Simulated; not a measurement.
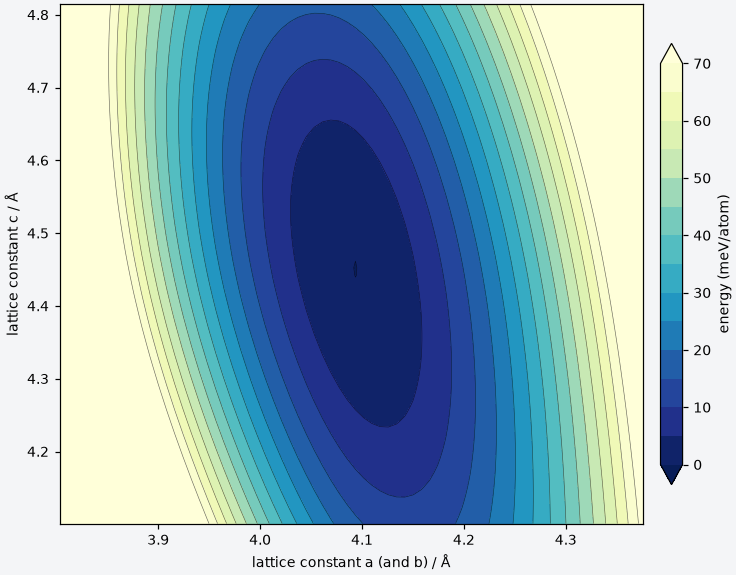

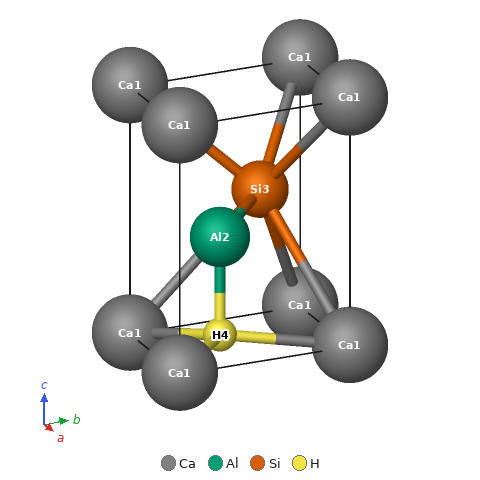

Energy landscape of CaAlSiH (P3m1, No. 156; 4 atoms in the cell). The energy is mapped over the lattice constants a and c of the conventional cell. The first coordinate is: lattice constant a (and b); the second: lattice constant c. Relaxed at each point: the atoms inside the fixed cell. The grid has 5 × 5 points. Points are written as (first, second). Energies are in meV/atom, from the lowest grid point. The band gap closes in part of the range. Computed with DFT LDA, scalar-relativistic, plane waves, PAW. Settings: cutoff 520 eV, k-mesh 9×9×8 in the order of the run's cell vectors, gaussian smearing 0.03 eV, no spin polarisation.

Drawn: filled contours, one colour for all values above the top of the scale. Between grid points the surface is interpolated. The second picture is the structure at the lowest point

> Describe this landscape.

The lowest grid point is at (4.090 Å, 4.458 Å). It is the only kind of minimum in the scanned range. The highest grid point, (3.803 Å, 4.101 Å), lies 203 meV/atom above the lowest. Round the minimum the valley is somewhat tilted: raising lattice constant a (and b) shifts the best value of lattice constant c downwards (coupling k₁₂/√(k₁₁k₂₂) about 0.4).

The input of one point:

```yaml
crystal:
  lattice:
    - [4.0895539097, 0.0, 0.0]
    - [-2.0447769549, 3.5416575759, 0.0]
    - [0.0, 0.0, 4.4575778728]
  atoms:
    - { symbol: Ca, position: [1.0, 0.0, 0.0070869378] }
    - { symbol: Al, position: [0.6666666667, 0.3333333333, 0.4641972677] }
    - { symbol: Si, position: [0.3333333333, 0.6666666667, 0.565851947] }
    - { symbol: H, position: [0.6666666667, 0.3333333333, 0.0695638474] }
basis:
  ecutwfc: 520.0
kpoints:
  mp_grid: { grid: [9, 9, 8] }
hamiltonian:
  xc: lda
scf:
  occupations: { method: gaussian, width: 0.03 }
output:
  forces: true
  stress: true
  eigenvalues: true
relax:
  adjacent_minimum: "off"
  f_tol: 0.01
  max_steps: 30
```

Time for the 25 points that were run: 20 min on 1 thread of Intel(R) Xeon(R) Platinum 8259CL CPU @ 2.50GHz (Skylake/Cascade Lake) (shared host).
